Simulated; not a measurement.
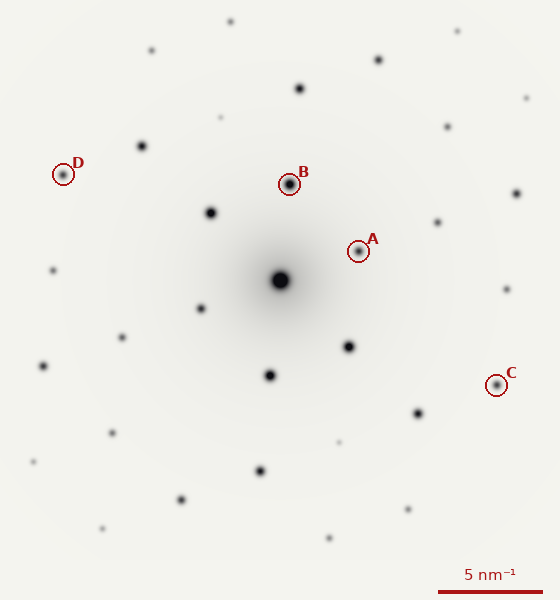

Simulated selected-area electron diffraction pattern (200 kV, kinematic approximation, thin crystal, B = 0.5 Å² for all atoms). The zone axis points towards the electron source and the pattern is seen from the source side.

Crystal: CrF3, space group R-3c (No. 167), a = 4.94 Å, c = 13.29 Å (hexagonal axes). Structure: the end point of a relaxation with DFT, PAW plane waves, r2scan+U.

Spot A is indexed -2 1 0 and spot B -1 -1 3.

Question: Give hkl for C, D.

Answer: C = 3A − 2B = -4 5 -6 (d = 0.860 Å). D = −3A + 2B = 4 -5 6 (d = 0.860 Å).

Question: Find the zone axis.

Answer: The cross product of A and B is parallel to [121]; every spot obeys hu + kv + lw = 0.

Question: What are the spacings of A and B and the angle between them?

Answer: d(A) = 2.470 Å, d(B) = 2.157 Å, and the angle is 64.1°.

Run time: the run behind this (8 atoms in its input) took 85 s (wall time) on 2 threads (processor not recorded). Launch command: `dft run input.yaml --threads 2 --pin off --max-ram 4096MiB --backend cpu --events-out ev --progress --plain --runs-dir out`. The program was a development build.
